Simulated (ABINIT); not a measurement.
Band-structure run, with input and output: SnSe

System: SnSe (P4/nmm, 4 atoms in the cell).
Method: Kohn-Sham DFT of a periodic cell, r2SCAN, JTH PAW PBE v2.0 (ABINIT 10.8.3).

The structure derives from a Materials Project entry. The run did not end well.

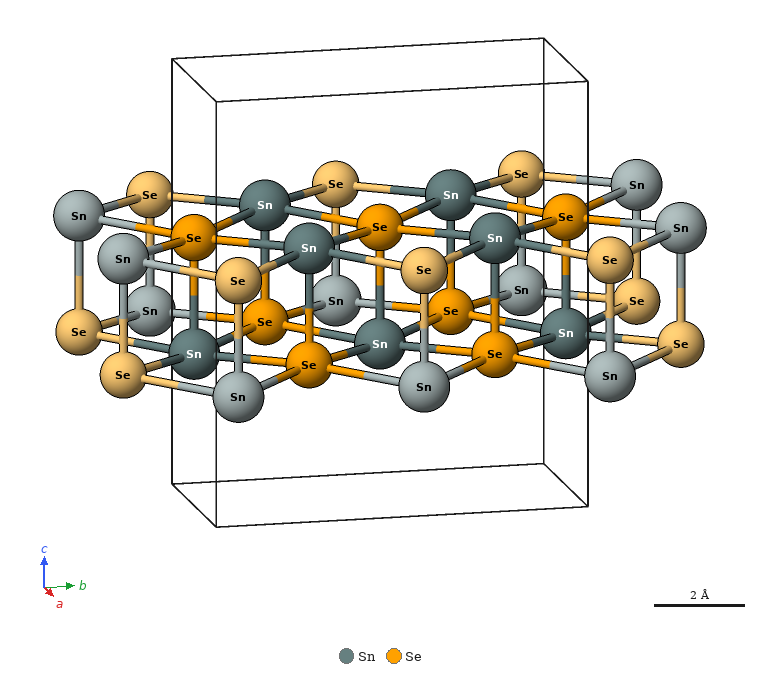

**Figure 1.** The input geometry (ball-and-stick view of the 1 × 2 repeat of the cell, with the vacuum cut short, seen slightly off an axis; neighbours outside the cell are drawn fainter).

The input
```
# Datasets: ground state, then fixed potential
ndtset 2

# Pseudopotentials
pp_dirpath "./"
pseudos "Sn.GGA_PBE-JTH.xml, Se.GGA_PBE-JTH.xml"

# Structure
acell 3*1.0 Angstrom
rprim
     4.2853274191     0.0000000000     0.0000000000
     0.0000000000     4.2853274191     0.0000000000
     0.0000000000     0.0000000000    10.9906921300
ntypat 2
znucl 50 34
natom 4
typat 1 1 2 2
xcart
     0.0000000000     2.1426637096     6.8996365802
     2.1426637096     0.0000000000     4.0910555498
     0.0000000000     2.1426637096     4.2199917555
     2.1426637096     0.0000000000     6.7707003745 Angstrom

# Plane-wave basis
ecut 26.0
pawecutdg 48.0

# Exchange and correlation
ixc -497498
usekden 1
pawxcdev 0

# Bands and occupations
occopt 3
tsmear 0.00183747

# SCF cycle
nstep 100

# Output
iomode 3
prtwf 0
prteig 0
prtebands 0
enunit 1
prtden1 1
prtkden1 1
prtvha1 1
prtvclmb1 1
prtpot1 1

# Dataset 1
kptopt1 1
ngkpt1 5 5 3
nshiftk1 1
shiftk1 0.0 0.0 0.0
nband1 24
tolvrs1 1.0e-7

# Dataset 2: bands along G-X-M-G-Z-R-A-Z
iscf2 -2
getden2 1
getkden2 1
nband2 30
nbdbuf2 4
tolwfr2 1.0e-11
kptopt2 -7
ndivsm2 6
prteig2 1
prtvol2 -3
kptbounds2
     0.0000000000     0.0000000000     0.0000000000
     0.0000000000     0.5000000000     0.0000000000
     0.5000000000     0.5000000000     0.0000000000
     0.0000000000     0.0000000000     0.0000000000
     0.0000000000     0.0000000000     0.5000000000
     0.0000000000     0.5000000000     0.5000000000
     0.5000000000     0.5000000000     0.5000000000
     0.0000000000     0.0000000000     0.5000000000
```

Run as:
```bash
abinit run.abi > log 2>&1
```

Output
```
.Version 10.8.3 of ABINIT
 DATASET    1 : space group P4/n m m (#129); Bravais tP (primitive tetrag.)
================================================================================
 Values of the parameters that define the memory need for DATASET  1.
     intxc =       0    ionmov =       0      iscf =      17    lmnmax =      18
     lnmax =       6     mgfft =      96  mpssoang =       3    mqgrid =    6478
     natom =       4  nloc_mem =       2    nspden =       1   nspinor =       1
    nsppol =       1      nsym =      16    n1xccc =       1    ntypat =       2
    occopt =       3   xclevel =       2
       mpw =        8656          nfft =      153600          nkpt =          12
 PAW method is used; the additional fine FFT grid is defined by:
   mgfftf=       135    nfftf =    393660
================================================================================
================================================================================

 DATASET    2 : space group P4/n m m (#129); Bravais tP (primitive tetrag.)
================================================================================
 Values of the parameters that define the memory need for DATASET  2.
     intxc =       0    ionmov =       0      iscf =      -2    lmnmax =      18
     lnmax =       6     mgfft =      96  mpssoang =       3    mqgrid =    6478
     natom =       4  nloc_mem =       2    nspden =       1   nspinor =       1
    nsppol =       1      nsym =      16    n1xccc =       1    ntypat =       2
    occopt =       3   xclevel =       2
       mpw =        8656          nfft =      153600          nkpt =         111
 PAW method is used; the additional fine FFT grid is defined by:
   mgfftf=       135    nfftf =    393660
================================================================================
================================================================================

--------------------------------------------------------------------------------
------------- Echo of variables that govern the present computation ------------
--------------------------------------------------------------------------------
 -outvars: echo values of preprocessed input variables --------
            acell      1.8897261259E+00  1.8897261259E+00  1.8897261259E+00 Bohr
              amu      1.18710000E+02  7.89600000E+01
             ecut      2.60000000E+01 Hartree
           enunit           1
           getden1          0
           getden2          1
          getkden1          0
          getkden2          1
             iscf1         17
             iscf2         -2
              ixc     -497498
           jdtset        1    2
           kptopt1          1
           kptopt2         -7
         kptrlatt        5    0    0      0    5    0      0    0    3
          kptrlen1     4.04904759E+01
          kptrlen2     3.00000000E+01
            natom           4
            nband1         24
            nband2         30
           nbdbuf1          0
           nbdbuf2          4
           ndtset           2
           ndivsm1          0
           ndivsm2          6
            ngfft          40      40      96
          ngfftdg          54      54     135
             nkpt1         12
             nkpt2        111
            nstep         100
             nsym          16
           ntypat           2
           occopt           3
        pawecutdg      4.80000000E+01 Hartree
         pawxcdev           0
        prtebands           0
           prteig1          0
           prteig2          1
          prtkden           1
           prtpot1          1
           prtpot2          0
         prtvclmb1          1
         prtvclmb2          0
           prtvha1          1
           prtvha2          0
           prtvol1          0
           prtvol2         -3
            prtwf           0
            rprim      4.2853274191E+00  0.0000000000E+00  0.0000000000E+00
                       0.0000000000E+00  4.2853274191E+00  0.0000000000E+00
                       0.0000000000E+00  0.0000000000E+00  1.0990692130E+01
           shiftk1     0.00000000E+00  0.00000000E+00  0.00000000E+00
           shiftk2     5.00000000E-01  5.00000000E-01  5.00000000E-01
          spgroup         129
           tolvrs1     1.00000000E-07
           tolvrs2     0.00000000E+00
           tolwfr1     0.00000000E+00
           tolwfr2     1.00000000E-11
           tsmear      1.83747000E-03 Hartree
            typat      1  1  2  2
          usekden           1
           useylm           1
           xangst      2.4999886298E-11  2.1426637096E+00  6.8996365802E+00
                       2.1426637096E+00  2.4999886298E-11  4.0910555498E+00
                       2.4999886298E-11  2.1426637096E+00  4.2199917555E+00
                       2.1426637096E+00  2.4999886298E-11  6.7707003745E+00
            xcart      4.7242938281E-11  4.0490475910E+00  1.3038423505E+01
                       4.0490475910E+00  4.7242938281E-11  7.7309745550E+00
                       4.7242938281E-11  4.0490475910E+00  7.9746286715E+00
                       4.0490475910E+00  4.7242938281E-11  1.2794769388E+01
             xred      5.8338334163E-12  5.0000000001E-01  6.2777089000E-01
                       5.0000000001E-01  5.8338334163E-12  3.7222911000E-01
                       5.8338334163E-12  5.0000000001E-01  3.8396051000E-01
                       5.0000000001E-01  5.8338334163E-12  6.1603949000E-01
            znucl       50.00000   34.00000

================================================================================

 chkinp: Checking input parameters for consistency, jdtset=   1.

 chkinp: Checking input parameters for consistency, jdtset=   2.

================================================================================
== DATASET  1 ==================================================================

--- !DatasetInfo
iteration_state: {dtset: 1, }
dimensions: {natom: 4, nkpt: 12, mband: 24, nsppol: 1, nspinor: 1, nspden: 1, mpw: 8656, }
cutoff_energies: {ecut:  26.0, pawecutdg:  48.0, }
electrons: {nelect:   4.00000000E+01, charge:   0.00000000E+00, occopt:   3.00000000E+00, tsmear:   1.83747000E-03, }
meta: {optdriver: 0, ionmov: 0, optcell: 0, iscf: 17, paral_kgb: 0, }
...

 Real(R)+Recip(G) space primitive vectors, cartesian coordinates (Bohr,Bohr^-1):
 R(1)=  8.0980952  0.0000000  0.0000000  G(1)=  0.1234858  0.0000000  0.0000000
 R(2)=  0.0000000  8.0980952  0.0000000  G(2)=  0.0000000  0.1234858  0.0000000
 R(3)=  0.0000000  0.0000000 20.7693981  G(3)=  0.0000000  0.0000000  0.0481478
 Unit cell volume ucvol=  1.3620394E+03 bohr^3
 Angles (23,13,12)=  9.00000000E+01  9.00000000E+01  9.00000000E+01 degrees

 Coarse grid specifications (used for wave-functions):

 getcut: wavevector=  0.0000  0.0000  0.0000  ngfft=  40  40  96
         ecut(hartree)=     26.000   => boxcut(ratio)=   2.01370

 Fine grid specifications (used for densities):

 getcut: wavevector=  0.0000  0.0000  0.0000  ngfft=  54  54 135
         ecut(hartree)=     48.000   => boxcut(ratio)=   2.06869

--- Pseudopotential description ------------------------------------------------
- pspini: atom type   1  psp file is ./Sn.GGA_PBE-JTH.xml
 Pseudopotential format is: paw10
 basis_size (lnmax)=  6 (lmn_size= 18), orbitals=   0   0   1   1   2   2
 Spheres core radius: rc_sph= 2.51086398
 Shapefunction is BESSEL type: shapef(r,l)=aa(1,l)*jl(q(1,l)*r)+aa(2,l)*jl(q(2,l)*r)
 Radius for shape functions =  1.40702157
 Compensation charge density is not taken into account in XC energy/potential

- pspini: atom type   2  psp file is ./Se.GGA_PBE-JTH.xml
 Pseudopotential format is: paw10
 basis_size (lnmax)=  4 (lmn_size=  8), orbitals=   0   0   1   1
 Spheres core radius: rc_sph= 2.21132333
 Shapefunction is BESSEL type: shapef(r,l)=aa(1,l)*jl(q(1,l)*r)+aa(2,l)*jl(q(2,l)*r)
 Radius for shape functions =  2.00656599
 Compensation charge density is not taken into account in XC energy/potential

   4.55327592E+03                                ecore*ucvol(ha*bohr**3)
--------------------------------------------------------------------------------

================================================================================

--- !BeginCycle
iteration_state: {dtset: 1, }
solver: {iscf: 17, nstep: 100, nline: 4, wfoptalg: 10, }
tolerances: {tolvrs: 1.00E-07, }
...

     iter   Etot(hartree)      deltaE(h)  residm     nres2
 ETOT  1  -99.040285869121    -9.904E+01 1.159E-01 3.059E+00
 ETOT  2  -98.921813364679     1.185E-01 8.439E-03 1.788E+00
 ETOT  3  -98.915755801466     6.058E-03 9.820E-03 4.581E-01
 ETOT  4  -98.915254262486     5.015E-04 1.139E-03 3.627E-02
 ETOT  5  -98.915222428551     3.183E-05 8.981E-04 9.542E-03
 ETOT  6  -98.915149194931     7.323E-05 3.884E-04 4.211E-03
 ETOT  7  -98.915126659374     2.254E-05 1.367E-04 2.696E-03
 ETOT  8  -98.915136880136    -1.022E-05 1.914E-04 1.811E-03
 ETOT  9  -98.915196576439    -5.970E-05 1.054E-04 8.901E-04
 ETOT 10  -98.915357510191    -1.609E-04 1.287E-04 1.508E-04
 ETOT 11  -98.915416564587    -5.905E-05 7.925E-05 2.811E-05
 ETOT 12  -98.915434476408    -1.791E-05 9.391E-05 5.578E-06
 ETOT 13  -98.915439901405    -5.425E-06 6.081E-05 8.590E-07
 ETOT 14  -98.915440461587    -5.602E-07 7.830E-05 1.242E-07
 ETOT 15  -98.915440506532    -4.494E-08 4.661E-05 3.613E-08

 At SCF step   15       nres2   =  3.61E-08 < tolvrs=  1.00E-07 =>converged.

Result for kinetic energy density :

--------------------------------------------------------------------------------
 Total kinetic energy density [Ha/Bohr^3]
)     Maximum=    8.6057E-01  at reduced coord.    0.9259    0.5185    0.6148
)     Minimum=    1.3984E-06  at reduced coord.    0.0741    0.0000    0.0000
   Integrated=    3.0182E+01
--------------------------------------------------------------------------------

 Cartesian components of stress tensor (hartree/bohr^3)
  sigma(1 1)=  6.03086696E-07  sigma(3 2)=  0.00000000E+00
  sigma(2 2)=  6.03086696E-07  sigma(3 1)=  0.00000000E+00
  sigma(3 3)=  3.42000765E-06  sigma(2 1)=  0.00000000E+00

--- !ResultsGS
iteration_state: {dtset: 1, }
comment   : Summary of ground state results
lattice_vectors:
- [  8.0980952,   0.0000000,   0.0000000, ]
- [  0.0000000,   8.0980952,   0.0000000, ]
- [  0.0000000,   0.0000000,  20.7693981, ]
lattice_lengths: [   8.09810,    8.09810,   20.76940, ]
lattice_angles: [ 90.000,  90.000,  90.000, ] # degrees, (23, 13, 12)
lattice_volume:   1.3620394E+03
convergence: {deltae: -4.494E-08, res2:  3.613E-08, residm:  4.661E-05, diffor: null, }
etotal    :  -9.89154405E+01
entropy   :   0.00000000E+00
fermie    :   7.40542222E-03
cartesian_stress_tensor: # hartree/bohr^3
- [  6.03086696E-07,   0.00000000E+00,   0.00000000E+00, ]
- [  0.00000000E+00,   6.03086696E-07,   0.00000000E+00, ]
- [  0.00000000E+00,   0.00000000E+00,   3.42000765E-06, ]
pressure_GPa:  -4.5369E-02
xred      :
- [  5.8338E-12,   5.0000E-01,   6.2777E-01, Sn]
- [  5.0000E-01,   5.8338E-12,   3.7223E-01, Sn]
- [  5.8338E-12,   5.0000E-01,   3.8396E-01, Se]
- [  5.0000E-01,   5.8338E-12,   6.1604E-01, Se]
cartesian_forces: # hartree/bohr
- [ -0.00000000E+00,  -3.19203387E-27,   7.01337132E-04, ]
- [ -0.00000000E+00,   0.00000000E+00,  -7.01337132E-04, ]
- [ -0.00000000E+00,   4.78805081E-27,   4.58138679E-04, ]
- [ -0.00000000E+00,  -1.59601694E-27,  -4.58138679E-04, ]
force_length_stats: {min:   4.58138679E-04, max:   7.01337132E-04, mean:   5.79737906E-04, }
...

 Integrated electronic density in atomic spheres:
 ------------------------------------------------
 Atom  Sphere_radius  Integrated_density
    1        2.51086         11.77030041
    2        2.51086         11.77030041
    3        2.21132          3.94469864
    4        2.21132          3.94469864

================================================================================

 ----iterations are completed or convergence reached----

 Mean square residual over all n,k,spin=   38.288E-08; max=  46.614E-06
 reduced coordinates (array xred) for    4 atoms
       0.000000000006      0.500000000006      0.627770890003
       0.500000000006      0.000000000006      0.372229109997
       0.000000000006      0.500000000006      0.383960510001
       0.500000000006      0.000000000006      0.616039489999
 rms dE/dt=  7.1030E-03; max dE/dt=  1.4566E-02; dE/dt below (all hartree)
    1       0.000000000000      0.000000000000     -0.014566350078
    2       0.000000000000     -0.000000000000      0.014566350078
    3       0.000000000000     -0.000000000000     -0.009515264588
    4       0.000000000000      0.000000000000      0.009515264588

 cartesian coordinates (angstrom) at end:
    1      0.00000000002500     2.14266370957500     6.89963658020000
    2      2.14266370957500     0.00000000002500     4.09105554980000
    3      0.00000000002500     2.14266370957500     4.21999175550000
    4      2.14266370957500     0.00000000002500     6.77070037450000

 cartesian forces (hartree/bohr) at end:
    1     -0.00000000000000    -0.00000000000000     0.00070133713246
    2     -0.00000000000000     0.00000000000000    -0.00070133713246
    3     -0.00000000000000     0.00000000000000     0.00045813867886
    4     -0.00000000000000    -0.00000000000000    -0.00045813867886
 frms,max,avg= 3.4199533E-04 7.0133713E-04   0.000E+00  0.000E+00  0.000E+00 h/b

 cartesian forces (eV/Angstrom) at end:
    1     -0.00000000000000    -0.00000000000000     0.03606420537363
    2     -0.00000000000000     0.00000000000000    -0.03606420537363
    3     -0.00000000000000     0.00000000000000     0.02355843807369
    4     -0.00000000000000    -0.00000000000000    -0.02355843807369
 frms,max,avg= 1.7586107E-02 3.6064205E-02   0.000E+00  0.000E+00  0.000E+00 e/A
 length scales=  1.889726125908  1.889726125908  1.889726125908 bohr
              =  1.000000000000  1.000000000000  1.000000000000 angstroms
 Fermi (or HOMO) energy (eV) =   0.20151   Average Vxc (eV)=  -6.28238
 Eigenvalues (   eV  ) for nkpt=  12  k points:
 kpt#   1, nband= 24, wtk=  0.01333, kpt=  0.0000  0.0000  0.0000 (reduced coord)
 -22.42482  -22.41946  -22.41332  -22.40623  -22.38870  -22.35844  -22.35844  -22.35705
 -22.34428  -22.34428  -14.49134  -13.24595   -6.96838   -5.55307   -4.14483   -3.80534
  -3.80534   -2.44758   -2.44758   -0.93457    1.26512    3.55836    3.59561    4.14702
 prteigrs : prtvol=0 or 1, do not print more k-points.

--- !EnergyTerms
iteration_state     : {dtset: 1, }
comment             : Components of total free energy in Hartree
kinetic             :  3.01821934809609E+01
hartree             :  1.29100430450150E+02
xc                  : -2.52819424858699E+01
Ewald energy        : -2.84790424070480E+01
psp_core            :  3.34298405425238E+00
local_psp           : -3.04607910756435E+02
PAW spherical_terms :  9.68279278643874E+01
internal            : -9.89153597996027E+01
'-kT*entropy'       : -1.14229929866448E-07
total_energy        : -9.89153599138327E+01
total_energy_eV     : -2.69162406427553E+03
...

--- !EnergyTermsDC
iteration_state     : {dtset: 1, }
comment             : '"Double-counting" decomposition of free energy'
band_energy         : -2.07356947698842E+01
Ewald energy        : -2.84790424070480E+01
psp_core            :  3.34298405425238E+00
xc_dc               : -1.37704448566506E+02
PAW spherical_terms :  8.46607612968838E+01
internal            : -9.89154403923016E+01
'-kT*entropy'       : -1.14229929866448E-07
total_energy_dc     : -9.89154405065315E+01
total_energy_dc_eV  : -2.69162625731458E+03
...

--- !EnergyTermsWithPAWCore
iteration_state     : {dtset: 1, }
comment             : 'Components of total free energy, including PAW core contributions'
Total energy        : -1.72166490492367E+04
Total energy DC     : -1.72166491298294E+04
Total energy (eV)   : -4.68488887140281E+05
Total energy DC (eV): -4.68488889333320E+05
...

 Cartesian components of stress tensor (hartree/bohr^3)
  sigma(1 1)=  6.03086696E-07  sigma(3 2)=  0.00000000E+00
  sigma(2 2)=  6.03086696E-07  sigma(3 1)=  0.00000000E+00
  sigma(3 3)=  3.42000765E-06  sigma(2 1)=  0.00000000E+00

-Cartesian components of stress tensor (GPa)         [Pressure= -4.5369E-02 GPa]
- sigma(1 1)=  1.77434232E-02  sigma(3 2)=  0.00000000E+00
- sigma(2 2)=  1.77434232E-02  sigma(3 1)=  0.00000000E+00
- sigma(3 3)=  1.00620099E-01  sigma(2 1)=  0.00000000E+00

================================================================================
== DATASET  2 ==================================================================

--- !DatasetInfo
iteration_state: {dtset: 2, }
dimensions: {natom: 4, nkpt: 111, mband: 30, nsppol: 1, nspinor: 1, nspden: 1, mpw: 8656, }
cutoff_energies: {ecut:  26.0, pawecutdg:  48.0, }
electrons: {nelect:   4.00000000E+01, charge:   0.00000000E+00, occopt:   3.00000000E+00, tsmear:   1.83747000E-03, }
meta: {optdriver: 0, ionmov: 0, optcell: 0, iscf: -2, paral_kgb: 0, }
...

 mkfilename : getden/=0, take file _DEN from output of DATASET   1.

 mkfilename : getkden/=0, take file _KDEN from output of DATASET   1.

 Real(R)+Recip(G) space primitive vectors, cartesian coordinates (Bohr,Bohr^-1):
 R(1)=  8.0980952  0.0000000  0.0000000  G(1)=  0.1234858  0.0000000  0.0000000
 R(2)=  0.0000000  8.0980952  0.0000000  G(2)=  0.0000000  0.1234858  0.0000000
 R(3)=  0.0000000  0.0000000 20.7693981  G(3)=  0.0000000  0.0000000  0.0481478
 Unit cell volume ucvol=  1.3620394E+03 bohr^3
 Angles (23,13,12)=  9.00000000E+01  9.00000000E+01  9.00000000E+01 degrees

 Coarse grid specifications (used for wave-functions):

 getcut: wavevector=  0.0000  0.0000  0.0000  ngfft=  40  40  96
         ecut(hartree)=     26.000   => boxcut(ratio)=   2.01370

 Fine grid specifications (used for densities):

 getcut: wavevector=  0.0000  0.0000  0.0000  ngfft=  54  54 135
         ecut(hartree)=     48.000   => boxcut(ratio)=   2.06869
--------------------------------------------------------------------------------

================================================================================
```

What the run reported

- outcome: stopped at the time limit
- space group (tolerance 0.01 Å): P4/nmm (129)
- electrons treated: 40
- free energy: −2691.6263 eV
- Fermi energy of the self-consistent step: 0.202 eV
- gap on the k-point mesh: 1.18 eV
- pressure: −0.05 GPa
- largest force (length of the vector): 0.036 eV/Å
- hardware: 1 thread of Intel Xeon @ 2.90GHz (Ice Lake), 128 GiB of memory available, shared host
- wall time: 46 min
- peak memory: 0.7 GiB

The run was cut off by its time limit, so the output is incomplete.
